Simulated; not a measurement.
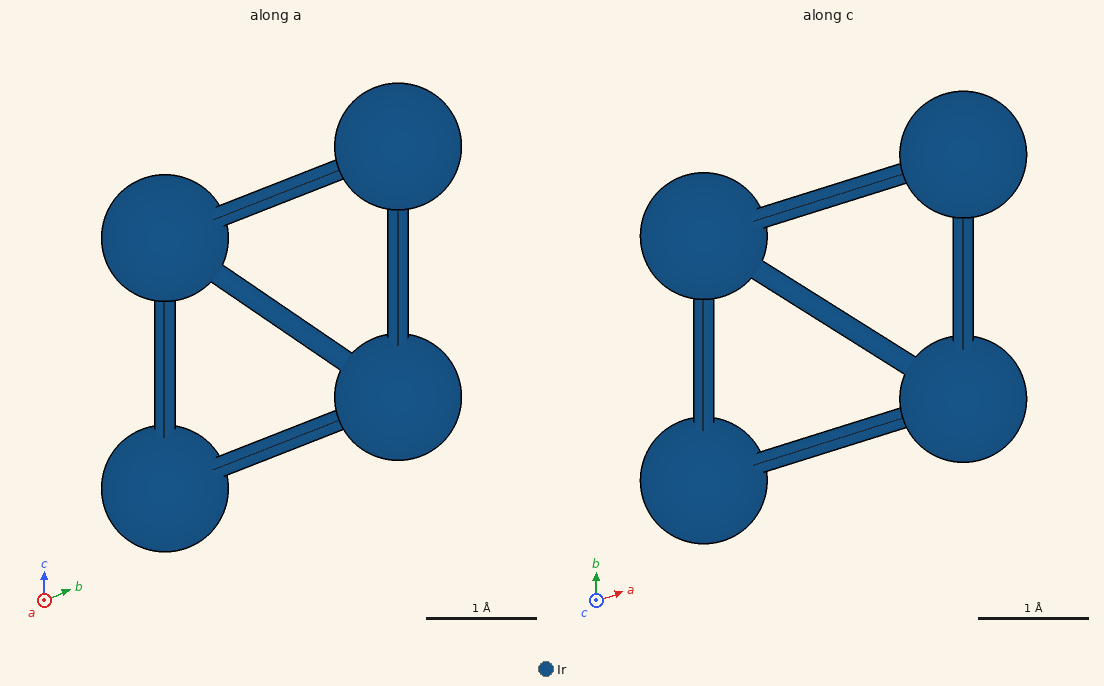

View along the a axis and along the c axis, drawn as a ball-and-stick model. The wireframe shows the simulation cell.

Input used:
```yaml
crystal:
  lattice:
    - [-0.153576, 1.979748216, 1.979748216]
    - [1.826172216, 0.0, 1.826172216]
    - [1.826172216, 1.826172216, 0.0]
  atoms:
    - { symbol: Ir, position: [0.0, 0.0, 0.0] }
basis:
  ecutwfc: 420
kpoints:
  mp_grid: { grid: [18, 18, 18] }
hamiltonian:
  xc: pbesol
scf:
  occupations: { method: gaussian, width: 0.1 }
output:
  forces: true
  stress: true
  eigenvalues: true
  populations: true
```
Run as:
```sh
dft run input.yaml --threads 1 --pin off --max-ram 1331MiB --backend cpu --events-out ev --progress --plain --runs-dir out
```

Electronic-structure method: unnamed code, DFT PBEsol, scalar-relativistic, plane waves, PAW. Parameters: E_cut = 420 eV, k-grid 18×18×18, Gaussian smearing of 0.1 eV, no spin polarisation.

What is the band gap, if any?

No gap: in this calculation bands cross the Fermi level.

What is the pressure at this volume?

The computed pressure is 18.5 GPa (compressed: it would expand). The stress isn't hydrostatic: its largest component is 23.8 GPa in size.

Origin of the cell: a structure as deposited in the Crystallography Open Database. The cell was then strained or its atoms displaced on purpose. A calculation with the program used it as input.

At this level of theory the cell isn't at rest (compressed, at 18 GPa), so its distances can differ from those at equilibrium, the more so the softer the solid.

Run time: the PBEsol single point behind this needed 15 s on one thread (processor not recorded). The program was a development build.
